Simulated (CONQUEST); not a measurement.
**Ca: 7 runs along one coordinate**

System: Ca (2 atoms in the cell).
Method: Kohn-Sham DFT of a periodic cell, PBE, PseudoDojo NC PBE, no spin polarisation (CONQUEST 1.3).

The 7 runs differ only in the geometry, by an even scaling of the cell at fixed fractional positions. The structure derives from an entry of the Crystallography Open Database.

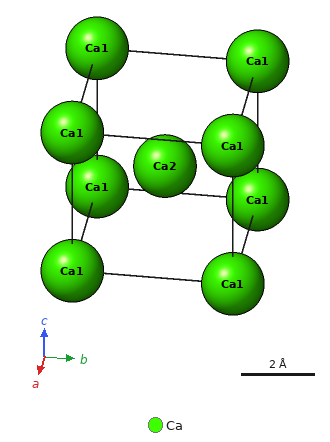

Figure 1. The structure of run 4 (spheres-only view of the cell of the calculation, seen at an oblique angle; atoms are numbered from 1 in the order of the input).

**Input of run 4**
```
IO.Title Ca
IO.Coordinates coords.dat
IO.FractionalAtomicCoords T
IO.Iprint 2
IO.Iprint_init 1
General.NumberOfSpecies 1
General.PseudopotentialType hamann
AtomMove.TypeOfRun static
AtomMove.FullStress T
Grid.PointsAlongX 48
Grid.PointsAlongY 48
Grid.PointsAlongZ 48
DM.SolutionMethod diagon
Diag.MPMesh T
Diag.GammaCentred T
Diag.MPMeshX 6
Diag.MPMeshY 6
Diag.MPMeshZ 6
Diag.kT 0.00183747
minE.SCTolerance 1e-6
SC.MaxIters 100
IO.AtomChargeOutput T
%block ChemicalSpeciesLabel
1 40.080 Ca
%endblock
```

Command:
```bash
Conquest
```

Lattice vectors (Å) and fractional positions of run 4:
```
   4.480000    0.000000    0.000000
   0.000000    4.480000    0.000000
   0.000000    0.000000    4.480000
Ca  0.000000  0.000000  0.000000
Ca  0.500000  0.500000  0.500000
```

Run 3 has the same physical settings and fractional positions; its lattice vectors (Å) are:
```
   4.449932    0.000000    0.000000
   0.000000    4.449932    0.000000
   0.000000    0.000000    4.449932
```

**Results, with one run withheld**

| run | volume per atom (Å³) | free energy per atom, from the lowest run given (meV) | pressure (GPa) |
| --- | --- | --- | --- |
| 1 | 42.260 | 1.35 | 0.35 |
| 2 | 43.159 | 0.00 | 0.11 |
| 3 | 44.059 | ? | ? |
| 4 | 44.958 | 3.83 | −0.62 |
| 5 | 45.857 | 7.83 | −0.90 |
| 6 | 46.756 | 14.00 | −1.28 |
| 7 | 47.655 | 21.76 | −1.41 |

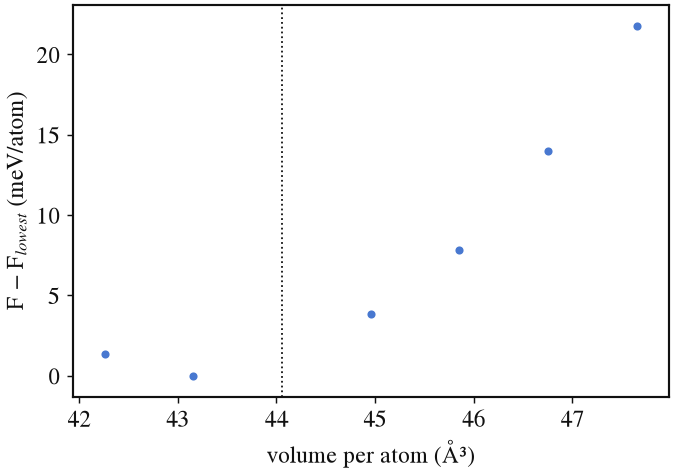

Figure 2. Free energy per atom of the runs given; the dotted line marks run 3.

Fit the runs given and predict run 3.

A cubic polynomial in V^(−2/3) (the Birch–Murnaghan form), fitted to the 6 runs given, misses them by at most 0.25 meV per atom. With x = V^(−2/3) − 0.07900 Å⁻², it reads F = 3.8957 − 3506.7 x + 8.479e+05 x² − 1.338e+07 x³ (meV per atom). At run 3 it gives 0.94 meV per atom, and the run itself gives 0.82. The slope of the fit gives a pressure −dF/dV of −0.31 GPa there, and the run prints −0.37 GPa. The two needn't agree exactly: the fit is approximate, and the printed stress carries an error of its own. The fit has its minimum at 43.234 Å³ per atom, where V d²F/dV² gives 16.5 GPa: the bulk modulus at this level, since symmetry fixes the shape and the positions.

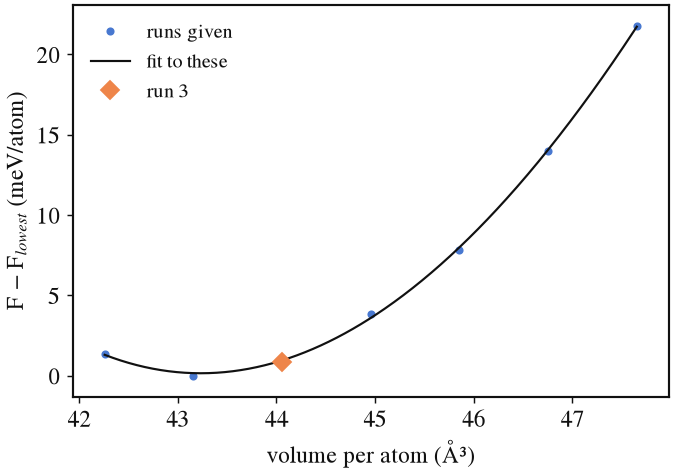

Figure 3. The fit and the withheld run.

**Some lines of the output (run 3)**
```
[...]
      Using Fermi-Dirac smearing
          Free Energy (E-TS)               :       -77.409949820972940 Ha
          DFT Total Energy                 :       -77.409258092645516 Ha
          Free Energy (E-TS)               :       -77.410275739031476 Ha
          DFT Total Energy                 :       -77.409285267520559 Ha
          Free Energy (E-TS)               :       -77.410403293274896 Ha
          DFT Total Energy                 :       -77.409281951303313 Ha
          Free Energy (E-TS)               :       -77.410402895538425 Ha
          DFT Total Energy                 :       -77.409283615923925 Ha
          Free Energy (E-TS)               :       -77.410402807872529 Ha
          DFT Total Energy                 :       -77.409283305270691 Ha
      | Free Energy as E-TS      =       -77.410402807872529 Ha
      |* DFT total energy        =       -77.409283305270691 Ha
    force: Average pressure:     -0.36848137 GPa
```

Notes: With a small basis of atomic orbitals these values can differ much from converged plane-wave results.

Timing: 7 timed runs behind this (PBE equation of state) took 21 to 23 s of wall time each (median 22 s), on one thread of AMD EPYC 9B45 (Zen 5). The hosts were shared with other jobs, which can slow a run.
